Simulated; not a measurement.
System: SiNi₂, space group P6_3/mmc (No. 194).

Structure:
```
CELL_PARAMETERS angstrom
3.86846 0.00000 0.00000
-1.93423 3.35019 0.00000
0.00000 0.00000 4.91699
ATOMIC_POSITIONS crystal
Si 0.33333 0.66667 0.75000
Si 0.66667 0.33333 0.25000
Ni 0.00000 0.00000 0.00000
Ni 0.00000 0.00000 0.50000
Ni 0.33333 0.66667 0.25000
Ni 0.66667 0.33333 0.75000
```

Displacement pattern for amplitude 1 (x, y, z for each atom, in the order of the cell):
```
atom     x     y      z
 Si1  0.00  0.00   0.00
 Si2  0.00  0.00   0.00
 Ni3  0.00  0.00  -1.00
 Ni4  0.00  0.00   1.00
 Ni5  0.00  0.00   0.00
 Ni6  0.00  0.00   0.00
```

Method: a normal mode of the cell frozen into a crystal at growing amplitude, by plane-wave density functional theory with PAW datasets, free energies less that of the undisturbed cell; scalar-relativistic. Level: PBEsol, no spin polarisation.

wave cutoff 420 eV; k mesh 12×12×10; occupations Gaussian; smearing width 0.15 eV; k shift (0, 0, 0) (mesh steps); start relaxed.

The points at mode amplitude −0.225, −0.075, 0.15 and 0.3 follow from computed ones by symmetry.

Predict the energy change against mode amplitude. The mode amplitude takes the values −0.3000, −0.2250, −0.1500, −0.0750, 0.0000, 0.0375, 0.0750, 0.1125, 0.1500, 0.1875, 0.2250, 0.2625, 0.3000 Å.

The energy rises on both sides of the starting structure, which is therefore a minimum along this path. The energy change is 2611.5 meV/cell at mode amplitude −0.3000 Å and 2611.5 meV/cell at 0.3000 Å; the lowest computed point is at mode amplitude 0.0000 Å (0.0 meV/cell), and no other minimum shows. The harmonic force constant k (E = k x²/2 near the start) is 41 eV/Å². The phonon wavenumber is 308 cm⁻¹.

```json
{"mode amplitude, largest move (Å)": "-0.3000", "energy change (meV/cell)": "2611.5"}
{"mode amplitude, largest move (Å)": "-0.2250", "energy change (meV/cell)": "1264.4"}
{"mode amplitude, largest move (Å)": "-0.1500", "energy change (meV/cell)": "503.5"}
{"mode amplitude, largest move (Å)": "-0.0750", "energy change (meV/cell)": "117.7"}
{"mode amplitude, largest move (Å)": "0.0000", "energy change (meV/cell)": "0.0"}
{"mode amplitude, largest move (Å)": "0.0375", "energy change (meV/cell)": "28.9"}
{"mode amplitude, largest move (Å)": "0.0750", "energy change (meV/cell)": "117.7"}
{"mode amplitude, largest move (Å)": "0.1125", "energy change (meV/cell)": "272.4"}
{"mode amplitude, largest move (Å)": "0.1500", "energy change (meV/cell)": "503.5"}
{"mode amplitude, largest move (Å)": "0.1875", "energy change (meV/cell)": "826.8"}
{"mode amplitude, largest move (Å)": "0.2250", "energy change (meV/cell)": "1264.4"}
{"mode amplitude, largest move (Å)": "0.2625", "energy change (meV/cell)": "1846.4"}
{"mode amplitude, largest move (Å)": "0.3000", "energy change (meV/cell)": "2611.5"}
```

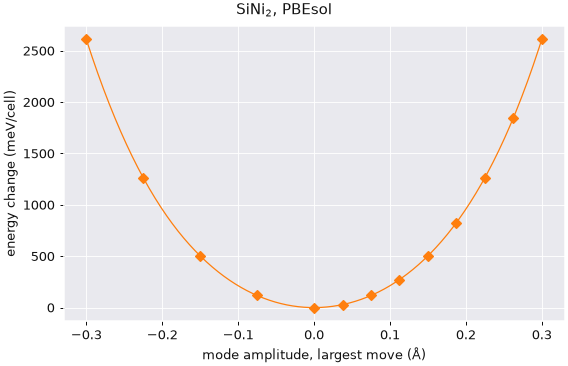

Limits of the calculation: no spin polarisation, a magnetic state may lie lower.

Run times: 9 of the runs behind this (PBEsol single point; inputs of 6 atoms) needed 23 to 32 s of wall time each (median 24 s), on 1 to 2 threads of Arm Neoverse V2 or Intel Xeon at 2.5 GHz (Skylake/Cascade Lake). Launch command of the longest: `dft run input.yaml --threads 2 --pin off --max-ram 5120MiB --backend cpu --events-out ev --progress --plain --runs-dir out`. The hosts were shared, so the times are rough. The program was a development build.
